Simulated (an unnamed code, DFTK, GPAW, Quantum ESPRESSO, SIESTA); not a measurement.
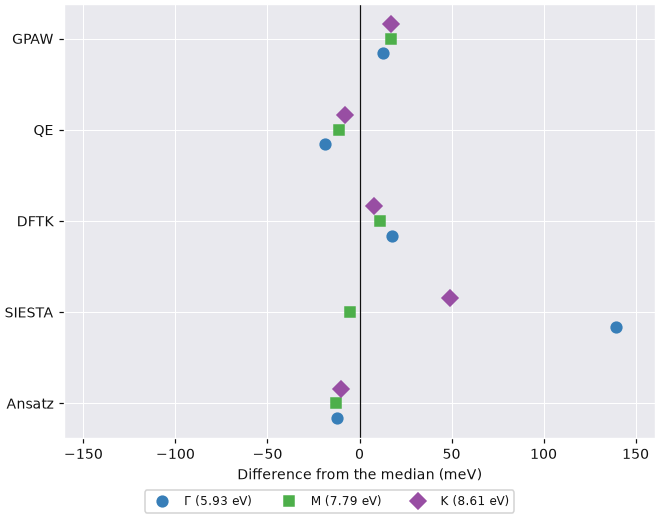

Direct gap at each named k point, for SiO2, space group P6_222, 9 atoms in the cell; a = 5.061 Å, c = 5.541 Å (hexagonal axes). Five programs ran PBE (no spin polarisation, no spin-orbit coupling) on the same cell and 6×6×5 k mesh. The plot shows each result less the median of the plane-wave runs, which the legend gives. The cell is at 8 GPa in GPAW. The smallest gap over all k points computed is less than these values: 5.75 eV in GPAW, from the valence top at (0, 0, 0.4) in reduced coordinates to the conduction bottom at Γ.

What spread should one expect between these programs?

The plane-wave programs (GPAW, DFTK, the unnamed code and Quantum ESPRESSO) agree within 36 meV at these points. SIESTA departs by up to +140 meV (at Γ).

```
         program         kind  valence electrons  Γ (eV)  M (eV)  K (eV)
         unnamed  plane waves                 48   5.921   7.782   8.596
          SIESTA  local basis                 48   6.073   7.790   8.655
            DFTK  plane waves                 48   5.951   7.806   8.614
Quantum ESPRESSO  plane waves                 48   5.915   7.784   8.598
            GPAW  plane waves                 48   5.946   7.812   8.623
```

Settings. unnamed-code NC, 1240 eV cutoff, Fermi-Dirac smearing of 0.05 eV (unnamed code). PseudoDojo 0.4 standard (PBE files), DZP (energy shift 0.003 Ry) basis, Fermi-Dirac smearing of 0.05 eV (SIESTA 5.4.2). dojo.nc.sr.pbe.v0_4_1.standard.upf (PBE), 1143 eV cutoff, Fermi-Dirac smearing of 0.05 eV (DFTK 0.8.2). SSSP 1.3 efficiency PBE, 748 eV cutoff, Fermi-Dirac smearing of 0.05 eV (Quantum ESPRESSO). GPAW PAW data sets (gpaw-data 1.2.1), 800 eV cutoff, Fermi-Dirac smearing of 0.05 eV (GPAW 26.7.0).

LDA, GGA and most meta-GGA functionals understate gaps. The usual form of SiO2 is α-quartz. SIESTA: the basis of atomic orbitals isn't converged, which shifts gaps and empty levels.

Wall times with 9 atoms in the input: PBE band structure in the unnamed code, 77 s on 4 threads. Each time covers all that its run computed. The hosts were shared with other jobs. The unnamed code was a development build. Quantum ESPRESSO was version 7.5.
